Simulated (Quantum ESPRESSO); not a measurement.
# Energy of NiH2O2 along an even scaling of the cell

System: NiH2O2 (P-3m1, 5 atoms in the cell).
Method: Kohn-Sham DFT of a periodic cell, LDA, GBRV 1.5 LDA, spin-polarised (Quantum ESPRESSO 7.5).

The 7 runs differ only in the geometry, by an even scaling of the cell at fixed fractional positions. The structure derives from an entry of the Crystallography Open Database.

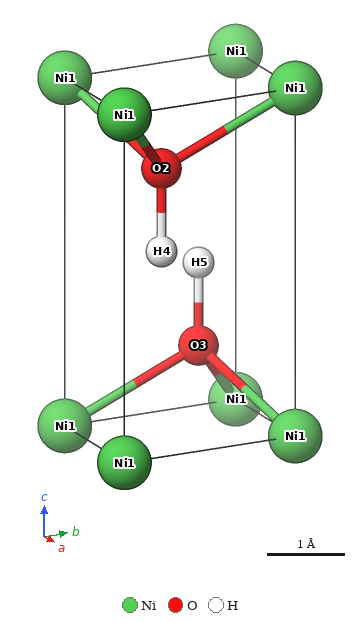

Figure 1. The structure of run 4 (ball-and-stick view of the cell of the calculation, seen slightly off an axis; atoms are numbered from 1 in the order of the input). An atom can appear more than once, as a periodic image.

**Input of run 4**
```
&CONTROL
  calculation = 'scf'
  prefix = 'pwscf'
  outdir = './tmp'
  pseudo_dir = './pseudo'
  tstress = .true.
  disk_io = 'nowf'
/
&SYSTEM
  ibrav = 0
  nat = 5
  ntyp = 3
  ecutwfc = 45
  ecutrho = 360
  nbnd = 27
  occupations = 'smearing'
  smearing = 'fd'
  degauss = 0.00367493
  nspin = 2
  starting_magnetization(1) = 0.0556
  starting_magnetization(2) = 0
  starting_magnetization(3) = 0
/
&ELECTRONS
  conv_thr = 1d-09
  electron_maxstep = 120
  mixing_beta = 0.3
/
ATOMIC_SPECIES
Ni    58.6934 ni_lda_v1.4.uspp.F.UPF
O     15.9990 o_lda_v1.2.uspp.F.UPF
H      1.0080 h_lda_v1.4.uspp.F.UPF
CELL_PARAMETERS angstrom
   3.1268000000    0.0000000000    0.0000000000
  -1.5634000000    2.7078882326    0.0000000000
   0.0000000000    0.0000000000    4.6060000000
ATOMIC_POSITIONS crystal
Ni     0.0000000000    0.0000000000    0.0000000000
O      0.6666666667    0.3333333333    0.7847000000
O      0.3333333333    0.6666666667    0.2153000000
H      0.6666666667    0.3333333333    0.5463000000
H      0.3333333333    0.6666666667    0.4537000000
K_POINTS automatic
10 10 6 0 0 0
```

Command:
```bash
OMP_NUM_THREADS=1 mpirun -n 2 pw.x -nk 2 -in pw.in > pw.out
```

Run 5 differs from it as follows:
```diff
-   3.1268000000    0.0000000000    0.0000000000
-  -1.5634000000    2.7078882326    0.0000000000
-   0.0000000000    0.0000000000    4.6060000000
+   3.1475078883    0.0000000000    0.0000000000
+  -1.5737539441    2.7258217899    0.0000000000
+   0.0000000000    0.0000000000    4.6365042002
```

**Results, with one run withheld**

```tsv
run	volume per atom (Å³)	free energy per atom, from the lowest run given (meV)	pressure (GPa)
1	7.332	0.00	−9.43
2	7.488	10.51	−12.52
3	7.644	23.84	−15.25
4	7.800	39.70	−17.70
5	7.956	?	?
6	8.112	77.85	−21.77
7	8.268	99.68	−23.44
```

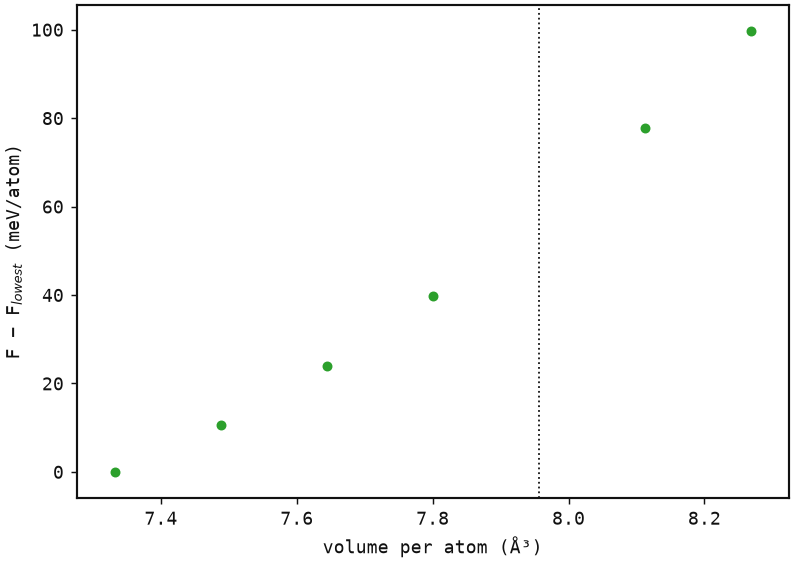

Figure 2. Free energy per atom of the runs given; the dotted line marks run 5.

Fit the runs given and predict run 5.

A cubic polynomial in V^(−2/3) (the Birch–Murnaghan form), fitted to the 6 runs given, misses them by under 0.01 meV per atom. With x = V^(−2/3) − 0.25508 Å⁻², it reads F = 35.641 − 4817.6 x + 1.2192e+05 x² + 65140 x³ (meV per atom). At run 5 it gives 57.78 meV per atom, and the run itself gives 57.79. The slope of the fit gives a pressure −dF/dV of −19.63 GPa there, and the run prints −19.83 GPa. The two needn't agree exactly: the fit is approximate, and the printed stress carries an error of its own. The fit has no minimum inside this range.

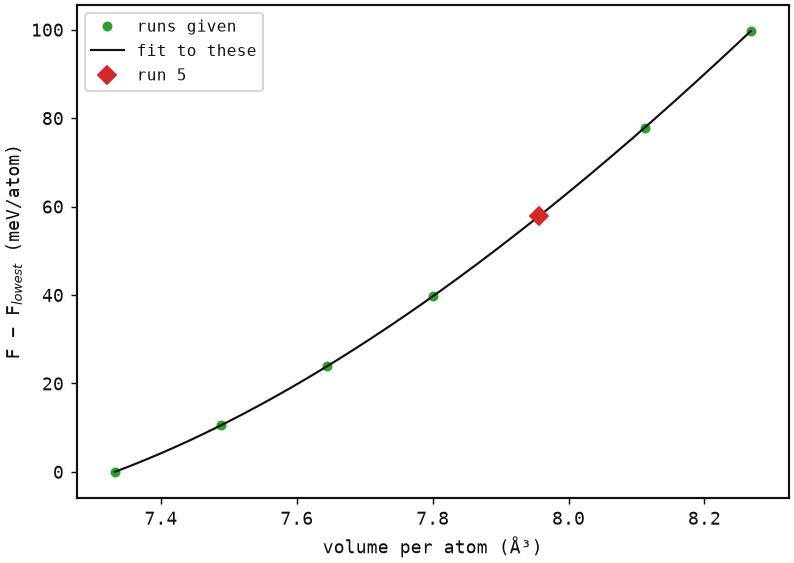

Figure 3. The fit and the withheld run.

**Some lines of the output (run 5)**
```
[...]
     total energy              =    -409.99313565 Ry
     total energy              =    -409.99979140 Ry
     total energy              =    -409.99967665 Ry
     total energy              =    -409.99984137 Ry
     total energy              =    -409.99984947 Ry
     total energy              =    -409.99985150 Ry
     total energy              =    -409.99985188 Ry
     total energy              =    -409.99985192 Ry
     total energy              =    -409.99985191 Ry
     the Fermi energy is     7.4771 ev
!    total energy              =    -409.99985193 Ry
     The total energy is F=E-TS. E is the sum of the following terms:
     Computing stress (Cartesian axis) and pressure
          total   stress  (Ry/bohr**3)                   (kbar)     P=     -198.32
```

Timing: 7 timed runs behind this (LDA single point; inputs of 5 atoms) took 51 to 75 s of wall time each (median 59 s), on 2 MPI ranks of Arm Neoverse V2. The hosts were shared with other jobs, which can slow a run.
